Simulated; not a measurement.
SiO2

```yaml
crystal:
  lattice:
    - [5.01501, 0.00000, 0.00000]
    - [-2.50750, 4.34312, 0.00000]
    - [0.00000, 0.00000, 8.53944]
  atoms:
    - { symbol: Si, position: [0.66667, 0.33333, 0.93705] }
    - { symbol: Si, position: [0.66667, 0.33333, 0.56295] }
    - { symbol: Si, position: [0.33333, 0.66667, 0.06295] }
    - { symbol: Si, position: [0.33333, 0.66667, 0.43705] }
    - { symbol: O, position: [0.00000, 0.41206, 0.00000] }
    - { symbol: O, position: [0.41206, 0.41206, 0.50000] }
    - { symbol: O, position: [0.58794, 0.00000, 0.50000] }
    - { symbol: O, position: [0.58794, 0.58794, 0.00000] }
    - { symbol: O, position: [0.00000, 0.58794, 0.50000] }
    - { symbol: O, position: [0.66667, 0.33333, 0.75000] }
    - { symbol: O, position: [0.33333, 0.66667, 0.25000] }
    - { symbol: O, position: [0.41206, 0.00000, 0.00000] }
```

Space group P6₃22; a structure from a database of computed crystals, not necessarily the ambient phase.

Level of theory: DFT LDA, scalar-relativistic, plane waves, PAW.

Q: Predict the valence pseudo-density and electron localisation function between the atoms.

A: Si–O (1.60 Å): ρ is about 1.3 e/Å³ halfway; the ELF peaks at about 0.85 between the atoms; a polar covalent bond.

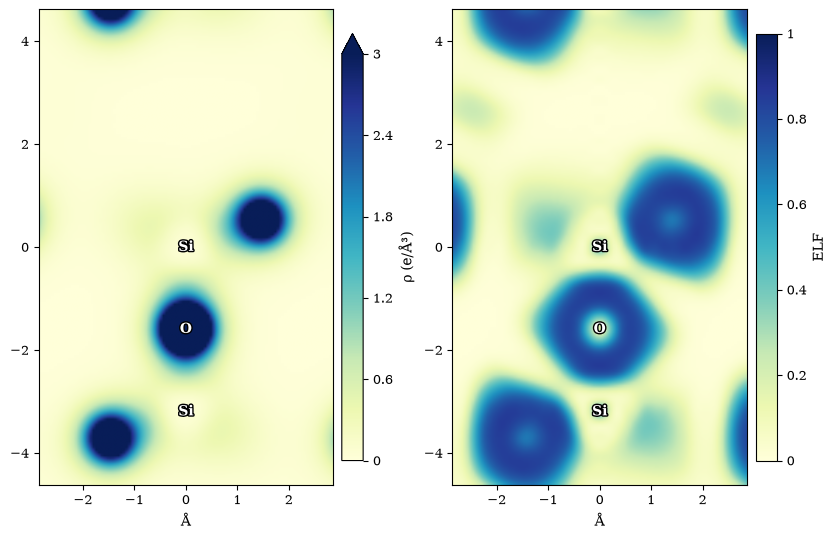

Computed valence pseudo-density and electron localisation function on the (100) plane of the conventional cell, in this order. Atoms just off the plane (O, 0.3 Å away) can leave unmarked features too.

Time and hardware: a run of the LDA cell relaxation behind this (12 atoms in its input) needed 63 s (wall time) on 2 threads of Arm Neoverse V2, with a peak memory of 0.45 GiB. The command was `dft run input.yaml --threads 2 --pin off --max-ram 5120MiB --backend cpu --events-out ev --progress --plain --runs-dir out`. The host was shared with other jobs. The program was a development build.
